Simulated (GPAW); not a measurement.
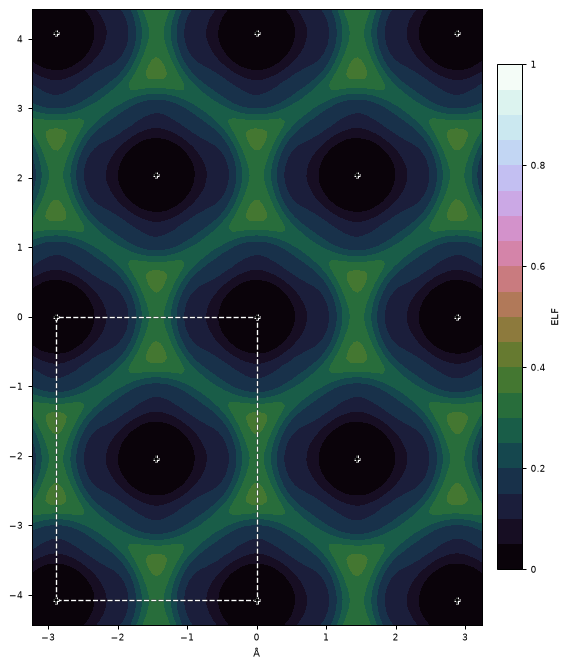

The ELF on a plane through atoms (crosses mark nuclei in the plane).

Method: Kohn-Sham DFT of a periodic cell, PBEsol, PAW data sets made by gpaw-setup for the functional (GPAW 26.7.0).

Candidates:
A. Fe, a = 2.89 Å, b = 2.89 Å, c = 2.89 Å, α = 90.00°, β = 90.00°, γ = 90.00°. Space group Im-3m; computed pressure about −16 GPa in this cell; spin-polarised.
B. CaF2, a = 5.46 Å, b = 5.46 Å, c = 5.46 Å, α = 90.00°, β = 90.00°, γ = 90.00°. Space group Fm-3m; computed pressure about −3 GPa in this cell.
C. Co, a = 2.49 Å, b = 2.49 Å, c = 4.06 Å, α = 90.00°, β = 90.00°, γ = 120.00°. Space group P-3m1; a cell that goes back to a database of computed crystals (as listed there, or changed since), not necessarily the ambient phase; not relaxed (largest force 0.5 eV/Å); computed pressure about −9 GPa in this cell; spin-polarised.

Q: Which system is this?

A: Candidate A: Fe on the (11̄0) plane of the conventional cell, which holds Fe. Fe–Fe (2.50 Å): the ELF is about 0.30 at the midpoint; no localised pair shows between them.

Cost: 3 timed runs behind this (PBEsol single point) took 21 to 62 s of wall time each, on one thread of Arm Neoverse V2. The hosts were shared, so the times are rough.
